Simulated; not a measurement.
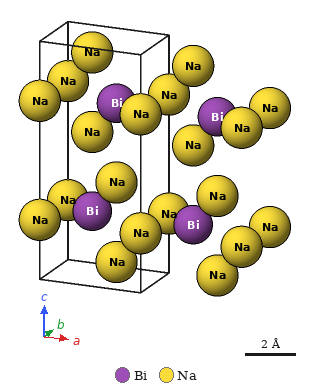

Crystalline Na3Bi (set up in P6_3/mmc), before the relaxation. A spheres-only model of the cell of the calculation, repeated 2 × 1 × 1 with one cell outlined, seen slightly off an axis.

The run lets cell and atoms move.

The calculation used an electronic-structure code, Kohn-Sham DFT of a periodic cell, PBE, built-in PAW.

The input:
```yaml
crystal:
  lattice:
    - [5.448, 0.0, 0.0]
    - [-2.724, 4.7181063998, 0.0]
    - [0.0, 0.0, 9.655]
  atoms:
    - { symbol: Bi, position: [0.6666666667, 0.3333333333, 0.75] }
    - { symbol: Bi, position: [0.3333333333, 0.6666666667, 0.25] }
    - { symbol: Na, position: [0.6666666667, 0.3333333333, 0.417] }
    - { symbol: Na, position: [0.3333333333, 0.6666666667, 0.917] }
    - { symbol: Na, position: [0.6666666667, 0.3333333333, 0.083] }
    - { symbol: Na, position: [0.3333333333, 0.6666666667, 0.583] }
    - { symbol: Na, position: [0.0, 0.0, 0.75] }
    - { symbol: Na, position: [0.0, 0.0, 0.25] }
hamiltonian:
  xc: pbe
  pseudopotentials: { kind: paw }
kpoints:
  mp_grid: { grid: [5, 5, 3] }
scf:
  occupations: { method: fermi_dirac, width: 0.05 }
output:
  forces: true
  stress: true
  eigenvalues: true
  write_density: true
  write_potential: true
  elf: true
  volumetric_format: npy
relax:
  f_tol: 0.01
  max_steps: 40
  cell: { stress_tol: 0.05 }
```

Command:
```bash
dft run input.yaml --threads 4 --pin off --max-ram 11264MiB --backend cpu --events-out ev --progress --plain --runs-dir out
```

### What does the optimiser find from here?

The largest moves relative to the cell, 0.006 Å, are those of Na atoms. Bi stays in place. The volume changes by +2.1 %, with a = b 5.448 → 5.479 Å (+0.6 %), c 9.655 → 9.747 Å (+0.9 %). Among the contacts that change: Na–Na 3.225 → 3.268 Å, Na–Na 3.535 → 3.560 Å, Bi–Na 3.535 → 3.560 Å, Bi–Na 3.215 → 3.239 Å. The space group stays P6_3/mmc (No. 194). After 2 accepted moves (3 points after the start) the energy has fallen by 0.8 meV per atom. Largest force component: 0.01 eV/Å at the start, 0.0016 eV/Å at the end. Pressure: 0.37 GPa at the start and 0.01 GPa at the end. At 1 point the geometry stayed and the basis and grid were re-selected for the new cell (energy shift of less than 0.05 meV per atom at most each time). The run took 7 s on 4 threads of Arm Neoverse V2 (shared host), peak memory 0.68 GiB.

History of the run:

```json
{"step": "0", "E − E(0), meV/atom": "0.00", "largest force component, eV/Å": "0.0101", "pressure, GPa": "0.37", "volume, Å³/atom": "31.022", "note": ""}
{"step": "1", "E − E(0), meV/atom": "-0.58", "largest force component, eV/Å": "0.0126", "pressure, GPa": "0.18", "volume, Å³/atom": "31.363", "note": ""}
{"step": "2", "E − E(0), meV/atom": "-0.76", "largest force component, eV/Å": "0.0016", "pressure, GPa": "0.01", "volume, Å³/atom": "31.674", "note": ""}
{"step": "3", "E − E(0), meV/atom": "-0.79", "largest force component, eV/Å": "0.0016", "pressure, GPa": "0.01", "volume, Å³/atom": "31.674", "note": "same geometry, new basis"}
```

The end point in the same view:

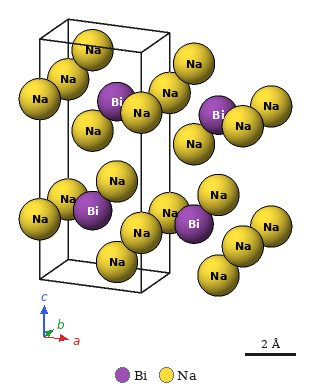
